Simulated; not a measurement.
# Geometry relaxation of Ta6HN6O (part 4 of 4)

The same run, continued: Ta6HN6O (slab, 28 atoms in the cell); DFT PBE+D3(BJ), scalar-relativistic, plane waves, PAW, no spin polarisation; cutoff 420 eV, 3×3×1 k-mesh, Gaussian smearing of 0.1 eV. The structure derives from an entry of the Crystallography Open Database. The input holds or restrains some coordinates. It belongs to a series of runs on one base structure; here: 1 H2O2 a cell, upright, over a top Ta site.

Trajectory as extended XYZ, continued
```
28
Lattice="5.7616 0.0000 0.0000 0.0000 5.8570 0.0000 0.0000 0.0000 26.2412" Properties=species:S:1:pos:R:3:forces:R:3 step=18 energy=-124983.61444
N     0.0000    4.3928    8.0000    0.0032   0.0151   2.9308
N     0.0000    1.4643    8.0000   -0.0021  -0.0008   2.9367
N     2.8808    4.3928    8.0000    0.0009   0.0094   2.9295
N     2.8808    1.4643    8.0000    0.0097   0.0154   2.9428
Ta    1.4404    0.0000    8.8454   -0.0064   0.0731  -3.2514
Ta    1.4404    2.9285    8.8454    0.0232  -0.0706  -3.2100
Ta    4.3212    0.0000    8.8454    0.0150  -0.0023  -3.3351
Ta    4.3212    2.9285    8.8454   -0.0220   0.0047  -3.3912
N     0.0000    2.9285   10.5362    0.1522   0.0308   0.4327
N     0.0000    0.0000   10.5362    0.1467   0.1252   0.4312
N     2.8808    2.9285   10.5362    0.0370  -0.0019   0.2666
N     2.8808    0.0000   10.5362    0.0335   0.1545   0.3140
Ta    1.4465    4.4010   11.4035    0.0225  -0.0684  -0.0634
Ta    1.4532    1.4741   11.4356    0.0013  -0.0501  -0.0186
Ta    4.3260    4.3996   11.4057   -0.0081   0.0057  -0.0369
Ta    4.3354    1.4706   11.4055   -0.0128  -0.0311  -0.0229
N     0.0423    1.4881   13.1715   -0.0350  -0.0455  -0.0180
N     0.0211    4.4134   13.1043   -0.0301   0.0023   0.0144
N     2.9226    1.4842   13.0637   -0.0332   0.0079  -0.0784
N     2.8635    4.4059   13.0703   -0.0063  -0.0198   0.0353
Ta    1.4871    3.0046   14.0438   -0.0377  -0.2735   0.1244
Ta    1.4930   -0.0225   13.9885   -0.3267   0.0042   0.1375
Ta    4.3447    2.9522   13.8962   -0.0004  -0.0601   0.1866
Ta    4.3466    0.0049   13.9482   -0.0241   0.0481   0.0988
O     1.0111    2.5200   17.3430    0.3104   0.1658  -0.4087
O     2.1455    1.4228   15.3779    0.9181  -0.2681  -1.1891
H     1.3197    1.8444   17.9793   -0.2580  -0.0323   0.0561
H     2.4461    1.6417   16.2717   -0.8720   0.2637   1.1863
28
Lattice="5.7616 0.0000 0.0000 0.0000 5.8570 0.0000 0.0000 0.0000 26.2412" Properties=species:S:1:pos:R:3:forces:R:3 step=26 energy=-124986.41184
N     0.0000    4.3928    8.0000    0.0020   0.0019   2.9431
N     0.0000    1.4643    8.0000   -0.0001   0.0007   2.8621
N     2.8808    4.3928    8.0000   -0.0028   0.0052   2.9524
N     2.8808    1.4643    8.0000   -0.0010   0.0061   2.8617
Ta    1.4404    0.0000    8.8454    0.0197   0.0184  -3.2910
Ta    1.4404    2.9285    8.8454    0.0181  -0.0344  -3.2671
Ta    4.3212    0.0000    8.8454   -0.0237  -0.0036  -3.2788
Ta    4.3212    2.9285    8.8454   -0.0222  -0.0124  -3.2958
N     0.0000    2.9285   10.5362   -0.0294   0.1332   0.5278
N     0.0000    0.0000   10.5362   -0.0256  -0.2112   0.5255
N     2.8808    2.9285   10.5362   -0.0242   0.0746   0.2200
N     2.8808    0.0000   10.5362   -0.0232  -0.0991   0.2181
Ta    1.4365    4.3884   11.4415    0.0172  -0.0133  -0.0454
Ta    1.4310    1.4627   11.3847   -0.0173  -0.0072  -0.0039
Ta    4.3151    4.3896   11.4456   -0.0448  -0.0160  -0.1740
Ta    4.3295    1.4629   11.3808    0.0680  -0.0088   0.0112
N    -0.0002    1.4422   13.1514   -0.0502   0.0200  -0.0793
N    -0.0253    4.3655   13.2481    0.2572   0.0105   0.0611
N     2.8881    1.4641   12.9191   -0.2077   0.0124   0.3710
N     2.8631    4.3768   13.1378    0.1171   0.0172  -0.0028
Ta    1.4972    2.8605   14.0010   -0.2202   0.0976   0.1557
Ta    1.4756    0.0335   13.9791   -0.1515  -0.1208  -0.0350
Ta    4.2592    2.8602   13.9859    0.0837   0.1021  -0.0889
Ta    4.2626    0.0359   13.9893    0.2456  -0.1673  -0.0107
O     1.3966    2.5244   17.0273   -0.7178   0.1413   0.6012
O     2.8896    1.3347   15.1899   -0.0096   0.0754  -0.0587
H     0.8018    2.0494   17.6647    0.6753   0.2923  -0.8838
H     2.0308    1.8848   16.6372    0.0674  -0.3142   0.2045
28
Lattice="5.7616 0.0000 0.0000 0.0000 5.8570 0.0000 0.0000 0.0000 26.2412" Properties=species:S:1:pos:R:3:forces:R:3 step=35 energy=-124986.80760
N     0.0000    4.3928    8.0000    0.0018   0.0084   2.9332
N     0.0000    1.4643    8.0000    0.0052  -0.0018   2.8597
N     2.8808    4.3928    8.0000    0.0003   0.0024   2.9422
N     2.8808    1.4643    8.0000    0.0000   0.0057   2.8658
Ta    1.4404    0.0000    8.8454    0.0145   0.0271  -3.3133
Ta    1.4404    2.9285    8.8454    0.0260  -0.0270  -3.2152
Ta    4.3212    0.0000    8.8454   -0.0149   0.0168  -3.2539
Ta    4.3212    2.9285    8.8454   -0.0121  -0.0213  -3.3225
N     0.0000    2.9285   10.5362    0.0031   0.1629   0.5207
N     0.0000    0.0000   10.5362   -0.0128  -0.1741   0.5328
N     2.8808    2.9285   10.5362   -0.0025   0.1100   0.2249
N     2.8808    0.0000   10.5362    0.0123  -0.0574   0.2488
Ta    1.4438    4.3929   11.4406    0.0025   0.0081   0.0154
Ta    1.4318    1.4669   11.3873    0.0033   0.0064   0.0159
Ta    4.3199    4.3945   11.4321    0.0109  -0.0068  -0.0174
Ta    4.3311    1.4658   11.3889   -0.0182   0.0012  -0.0467
N     0.0201    1.4646   13.1490   -0.0230  -0.0330   0.0936
N     0.0188    4.3774   13.2730   -0.0213   0.0246   0.0123
N     2.8613    1.4868   12.9392    0.0636  -0.0086  -0.0464
N     2.8777    4.3899   13.1254   -0.0051  -0.0233  -0.0307
Ta    1.5552    2.8862   14.0416   -0.0060   0.1206   0.0507
Ta    1.4760    0.0429   13.9692   -0.0485  -0.0845  -0.0642
Ta    4.2823    2.8847   13.9536   -0.0021  -0.0158  -0.0128
Ta    4.2928    0.0402   14.0016    0.0235  -0.0130   0.0270
O     0.9362    2.7292   16.2897    0.1234  -0.0458  -0.0939
O     2.9212    1.3862   15.2047    0.0066   0.0323   0.0866
H     0.1682    2.1124   16.3709    0.1610  -0.0614   0.0086
H     1.7518    2.1631   16.4495   -0.2883   0.0488  -0.0210
28
Lattice="5.7616 0.0000 0.0000 0.0000 5.8570 0.0000 0.0000 0.0000 26.2412" Properties=species:S:1:pos:R:3:forces:R:3 step=43 energy=-124987.22298
N     0.0000    4.3928    8.0000    0.0014   0.0053   2.9393
N     0.0000    1.4643    8.0000    0.0018   0.0016   2.8471
N     2.8808    4.3928    8.0000   -0.0001  -0.0057   2.9402
N     2.8808    1.4643    8.0000    0.0009  -0.0054   2.8616
Ta    1.4404    0.0000    8.8454    0.0240   0.0456  -3.2747
Ta    1.4404    2.9285    8.8454    0.0226  -0.0542  -3.2367
Ta    4.3212    0.0000    8.8454   -0.0083   0.0451  -3.2288
Ta    4.3212    2.9285    8.8454   -0.0075  -0.0484  -3.2686
N     0.0000    2.9285   10.5362    0.0832   0.1320   0.5610
N     0.0000    0.0000   10.5362    0.0441  -0.1730   0.5590
N     2.8808    2.9285   10.5362    0.0425   0.0546   0.2203
N     2.8808    0.0000   10.5362    0.0709  -0.0975   0.2600
Ta    1.4504    4.3871   11.4378   -0.0110   0.0041  -0.0158
Ta    1.4377    1.4631   11.3905   -0.0066   0.0009  -0.0056
Ta    4.3258    4.3899   11.4387    0.0176   0.0035   0.0127
Ta    4.3347    1.4646   11.3908    0.0154  -0.0025   0.0243
N     0.0182    1.4528   13.1644   -0.0045   0.0093  -0.1102
N     0.0242    4.3790   13.2668    0.0093  -0.0048  -0.0128
N     2.8871    1.4733   12.9372    0.0362  -0.0296  -0.0674
N     2.9029    4.3633   13.1241    0.0368  -0.0142   0.0162
Ta    1.5649    2.8674   14.0092   -0.0370   0.0350  -0.0474
Ta    1.4797    0.0122   13.9740    0.0483   0.0876   0.0742
Ta    4.2781    2.8799   13.9917    0.0607  -0.0170   0.0996
Ta    4.3101    0.0319   14.0006    0.0314   0.0392  -0.0062
O     0.2834    2.3396   15.7300   -0.2778   0.3341  -0.5438
O     2.9536    1.4518   15.1899   -0.0230  -0.0133   0.1626
H     0.1574    1.1884   15.5760   -0.1275  -0.6162  -0.2335
H     0.8483    2.4791   16.5084   -0.0430   0.2835   0.4737
28
Lattice="5.7616 0.0000 0.0000 0.0000 5.8570 0.0000 0.0000 0.0000 26.2412" Properties=species:S:1:pos:R:3:forces:R:3 step=52 energy=-124989.89433 accepted=F
N     0.0000    4.3928    8.0000    0.0000   0.0035   2.9261
N     0.0000    1.4643    8.0000   -0.0001   0.0053   2.8541
N     2.8808    4.3928    8.0000    0.0000   0.0124   2.9236
N     2.8808    1.4643    8.0000    0.0001   0.0166   2.8671
Ta    1.4404    0.0000    8.8454    0.0097   0.0177  -3.2424
Ta    1.4404    2.9285    8.8454    0.0209  -0.0453  -3.2860
Ta    4.3212    0.0000    8.8454   -0.0095   0.0174  -3.2416
Ta    4.3212    2.9285    8.8454   -0.0207  -0.0447  -3.2855
N     0.0000    2.9285   10.5362    0.0013   0.0737   0.5254
N     0.0000    0.0000   10.5362    0.0005  -0.1316   0.4719
N     2.8808    2.9285   10.5362    0.0011   0.0724   0.2485
N     2.8808    0.0000   10.5362    0.0020  -0.0536   0.2527
Ta    1.4412    4.3890   11.4351   -0.0056  -0.0020   0.0168
Ta    1.4338    1.4659   11.3933    0.0141  -0.0097  -0.0087
Ta    4.3206    4.3890   11.4354    0.0061   0.0000   0.0131
Ta    4.3280    1.4661   11.3933   -0.0142  -0.0132  -0.0069
N     0.0000    1.4432   13.1523    0.0012   0.0347   0.0101
N     0.0002    4.3810   13.1804    0.0012  -0.0256  -0.0060
N     2.8813    1.4741   12.9392   -0.0033  -0.0072  -0.0041
N     2.8813    4.3722   13.1227   -0.0036   0.0155  -0.0008
Ta    1.5056    2.8822   14.0127   -0.0170   0.0592  -0.0354
Ta    1.4745    0.0179   13.9788    0.0290   0.0226   0.0119
Ta    4.2565    2.8827   14.0139    0.0312   0.0548  -0.0314
Ta    4.2873    0.0179   13.9788   -0.0238   0.0254   0.0137
O     0.0032    2.7926   15.4896    0.0052   0.4690   1.1542
O     2.8815    1.3748   15.2083   -0.0005  -0.0415   0.0030
H     0.0002   -0.0129   15.2858   -0.0004  -0.0344  -0.0133
H     0.0124    3.2409   16.3756   -0.0251  -0.4914  -1.1303
28
Lattice="5.7616 0.0000 0.0000 0.0000 5.8570 0.0000 0.0000 0.0000 26.2412" Properties=species:S:1:pos:R:3:forces:R:3 step=60 energy=-124989.92365
N     0.0000    4.3928    8.0000    0.0000   0.0034   2.9236
N     0.0000    1.4643    8.0000    0.0000   0.0076   2.8542
N     2.8808    4.3928    8.0000    0.0000   0.0182   2.9221
N     2.8808    1.4643    8.0000    0.0000   0.0184   2.8653
Ta    1.4404    0.0000    8.8454    0.0127   0.0180  -3.2399
Ta    1.4404    2.9285    8.8454    0.0176  -0.0476  -3.2825
Ta    4.3212    0.0000    8.8454   -0.0127   0.0179  -3.2400
Ta    4.3212    2.9285    8.8454   -0.0176  -0.0476  -3.2825
N     0.0000    2.9285   10.5362    0.0000   0.0736   0.5186
N     0.0000    0.0000   10.5362    0.0000  -0.1241   0.4748
N     2.8808    2.9285   10.5362    0.0000   0.0884   0.2399
N     2.8808    0.0000   10.5362    0.0000  -0.0313   0.2509
Ta    1.4408    4.3902   11.4347    0.0032   0.0009  -0.0044
Ta    1.4343    1.4669   11.3935    0.0037   0.0036  -0.0074
Ta    4.3208    4.3902   11.4346   -0.0033   0.0010  -0.0039
Ta    4.3273    1.4669   11.3934   -0.0038   0.0035  -0.0070
N     0.0000    1.4449   13.1566    0.0000  -0.0050   0.0082
N     0.0000    4.3766   13.1770    0.0002  -0.0039  -0.0108
N     2.8808    1.4804   12.9398    0.0000   0.0081  -0.0041
N     2.8808    4.3787   13.1223    0.0000  -0.0028   0.0008
Ta    1.5014    2.8906   14.0079   -0.0025   0.0047  -0.0059
Ta    1.4759    0.0224   13.9802    0.0044  -0.0113  -0.0049
Ta    4.2602    2.8906   14.0079    0.0022   0.0048  -0.0067
Ta    4.2856    0.0224   13.9803   -0.0045  -0.0114  -0.0055
O     0.0000    2.8006   15.5062    0.0003   0.0072   0.0132
O     2.8808    1.3118   15.2065    0.0000   0.0040   0.0212
H     0.0000   -0.0390   15.2836    0.0000   0.0070   0.0186
H     0.0000    3.4342   16.2385    0.0000  -0.0053  -0.0058
```

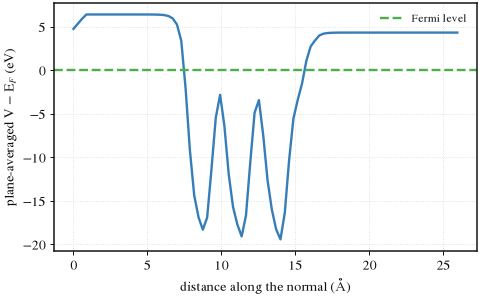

*Plane average of the electrostatic potential energy of an electron across the cell, from the Fermi level.*

The vacuum level lies 4.33 eV above the Fermi level on the upper side and 6.41 eV on the lower.

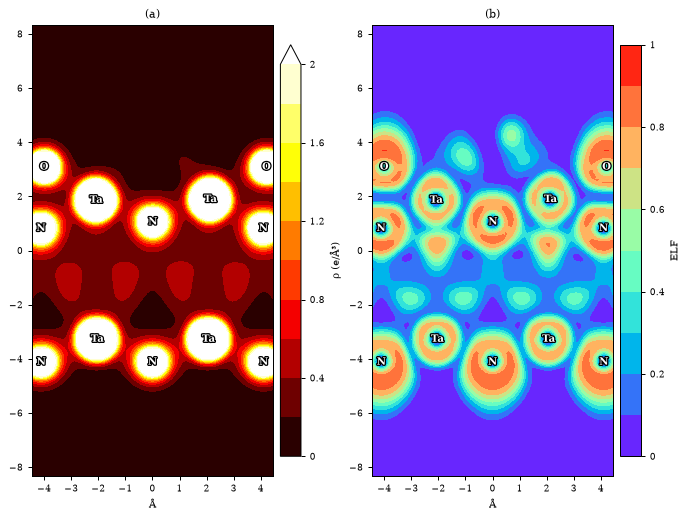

*(a) valence electron density; (b) electron localisation function on the (110) plane of the calculation cell, a cut from vacuum to vacuum.*

The plane passes through N, Ta and O nuclei. Ta–N (2.22 Å): ρ at the midpoint is about 0.59 e/Å³; the ELF is about 0.25 at the midpoint (no shared pair; the contact is polar). Ta–N (2.27 Å): ρ at the midpoint is about 0.49 e/Å³; the ELF is about 0.20 at the midpoint; a polar contact without a shared pair, in a metal. The density dies away to nearly zero in the vacuum. The strong features right at Ta lie inside the PAW spheres (semicore, d or f shells) and say nothing about bonding. Core electrons are frozen (PAW), so the fields are smoothed inside the atomic spheres.

Key numbers

```json
{"quantity": "outcome", "value": "converged under the restraints of the input"}
{"quantity": "electrons treated", "value": "230"}
{"quantity": "free energy", "value": "−124989.9236 eV"}
{"quantity": "work function, top face", "value": "4.33 eV"}
{"quantity": "work function, bottom face", "value": "6.41 eV"}
{"quantity": "Fermi energy", "value": "2.431 eV"}
{"quantity": "gap on the k-point mesh", "value": "none (metallic)"}
{"quantity": "final volume", "value": "885.53 Å³"}
{"quantity": "work function (upper face)", "value": "4.33 eV"}
{"quantity": "largest force (length of the vector) at the end, held atoms and coordinates included", "value": "3.283 eV/Å"}
{"quantity": "hardware", "value": "4 threads of Intel Xeon (Granite Rapids), 32 GiB of memory available, shared host"}
{"quantity": "wall time", "value": "13 min (CPU time 52 min)"}
{"quantity": "peak memory", "value": "2.8 GiB"}
```

The electronic state found may not be the lowest one. Notes on the run: the exchange-correlation potential is rough where the density is thin. Spin–orbit coupling is left out, which matters for Ta.
